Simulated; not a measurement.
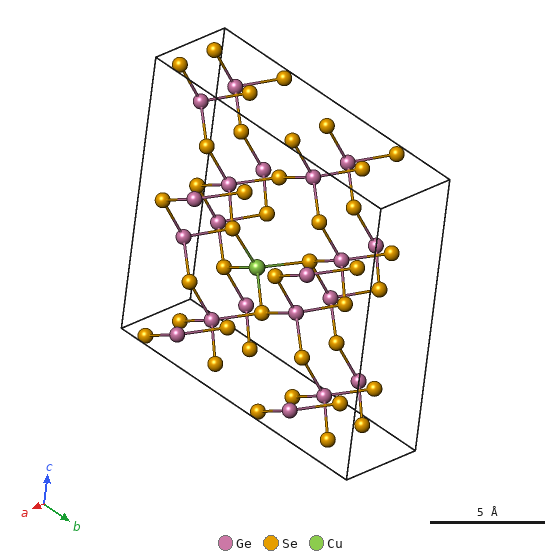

The image is a ball-and-stick drawing of a crystal, viewed slightly off an axis. Lines trace the edges of the supercell. The host is GeSe$_{2}$, in a cell of 48 sites, and the cell is neutral.

> How does this supercell depart from the perfect host?

An interstitial copper atom. It is bonded to four Se in a distorted tetrahedral arrangement at about 2.5 Å.

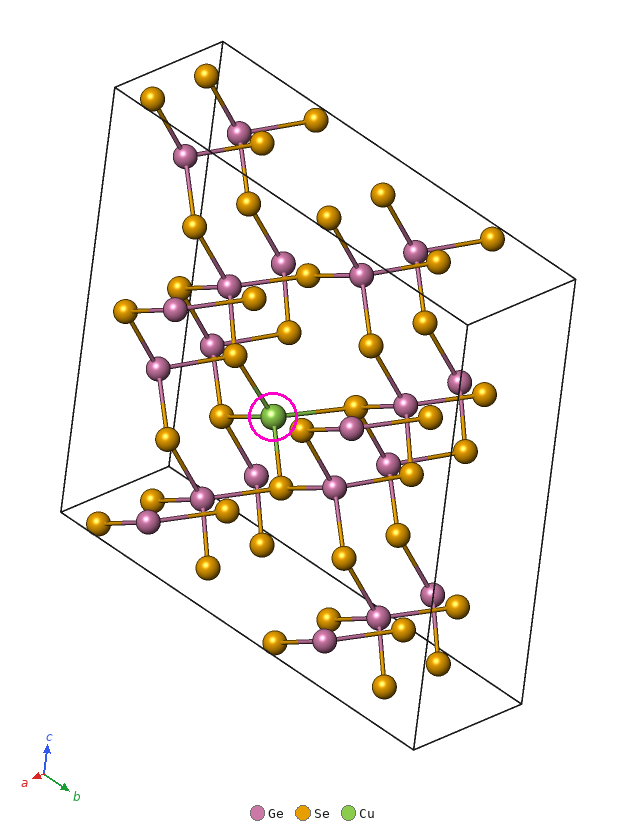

The same cell with a ring at the defect's site.

It goes back to a structure as deposited in the Crystallography Open Database, repeated into a supercell with a point defect put in. Earlier steps of the study, as a rule a relaxation of our own, may have changed the cell and positions, so they can lie some per cent off the listed ones. It was set up as input for a calculation with the program.

The PBE relaxation behind this (49 atoms in its input) was stopped at its time limit after 24 min of wall time on 4 threads of Arm Neoverse V1, with a peak memory of 8 GiB. The machine was shared with other jobs. The program was a development build.
